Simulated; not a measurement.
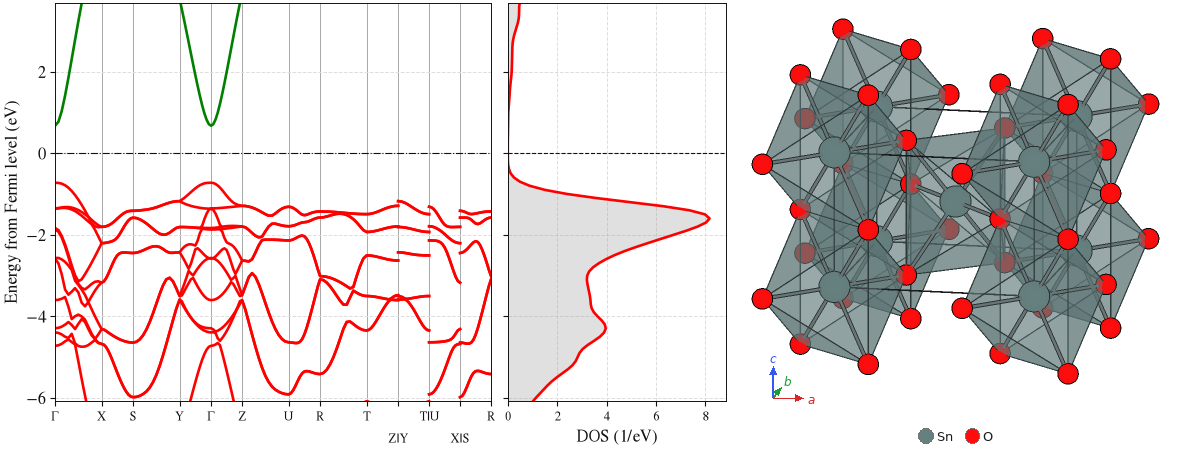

Band structure and density of states, beside the structure. Energies are counted from the Fermi level. The DOS curve is built from the levels of the k mesh with Gaussians 0.55 eV wide, which also blur the band edges; ripples of that width can come from the mesh.

System: SnO2, space group Pnnm, 6 atoms in the cell; a = 4.79 Å, b = 4.87 Å, c = 3.24 Å, α = 90.00°, β = 90.00°, γ = 90.00°.

Method: r2SCAN, built-in PAW, no spin polarisation, no spin-orbit coupling, 6×6×8 k mesh, 500 eV cutoff, Fermi-Dirac smearing of 0.05 eV.

Question: Is there a gap? Give its size, its kind and where the band edges lie.

Answer: The material is gapped. The gap along this path is 1.40 eV and direct: both edges lie at Γ.

Question: How many bands meet at the valence-band top?

Answer: The top valence level at Γ is a single band, not degenerate (spin aside).

Question: Where is the tallest peak of the filled states in the window?

Answer: Within the window shown, the tallest peak of the filled states lies 0.9 eV under the valence-band top, at about 8.2 states per eV and cell.

The PAW data sets were made with another functional. LDA, GGA and most meta-GGA functionals understate gaps. The cell is at −8 GPa in this functional. The usual form of SnO2 is rutile. In reduced coordinates of the cell that was run, X is (0, 0, 0.5), S is (0.5, 0, 0.5), Y is (0.5, 0, 0), Z is (0, 0.5, 0), U is (0, 0.5, 0.5), R is (0.5, 0.5, 0.5) and T is (0.5, 0.5, 0).

Run time: a run of the r2SCAN band structure behind this (6 atoms in its input) took 39 s on one thread of Intel Xeon at 2.3 GHz. The command was `dft run input.yaml --threads 1 --pin off --max-ram 3584MiB --backend cpu --events-out ev --progress --plain --runs-dir out`. The host was shared with other jobs. The program was a development build.
